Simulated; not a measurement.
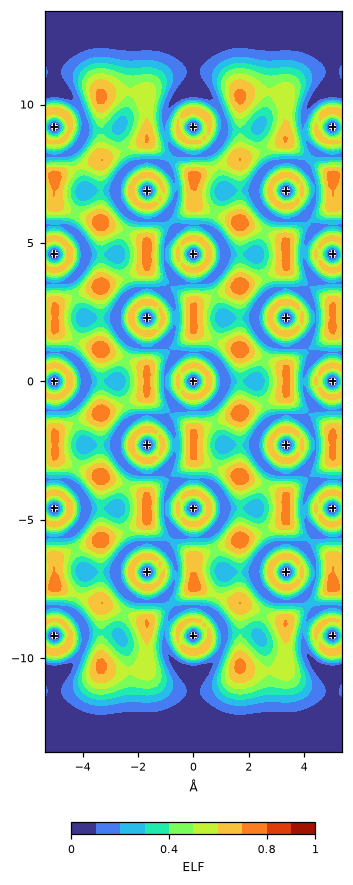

The ELF on a plane through atoms (crosses mark nuclei in the plane).

Level of theory: DFT PBEsol, scalar-relativistic, plane waves, PAW.

Candidates:
A. AlN, a = 4.38 Å, b = 4.38 Å, c = 4.38 Å, α = 90.00°, β = 90.00°, γ = 90.00°. Space group F-43m; a cell that goes back to a database of computed crystals (as listed there, or changed since), not necessarily the ambient phase.
B. Ti (slab), a = 2.90 Å, b = 2.90 Å, c = 33.36 Å, α = 90.00°, β = 90.00°, γ = 120.00°. Changed on purpose from its base cell (repeats removed: -1); not relaxed (largest force 0.7 eV/Å); computed without spin polarisation.

Question: Which system is this?

Answer: Candidate B: Ti on the (110) plane of the calculation cell, a cut from vacuum to vacuum, which holds Ti. Ti–Ti (2.84 Å): the ELF is about 0.20 at the midpoint; no localised pair shows between them.

Timing: of two timed runs behind this (inputs of 2 to 9 atoms), the shorter took 0.61 s of wall time and the longer 61 s, on 1 to 4 threads of AMD EPYC 9R45 (Zen 5) or Arm Neoverse V1. The hosts were shared, and the program was a development build.
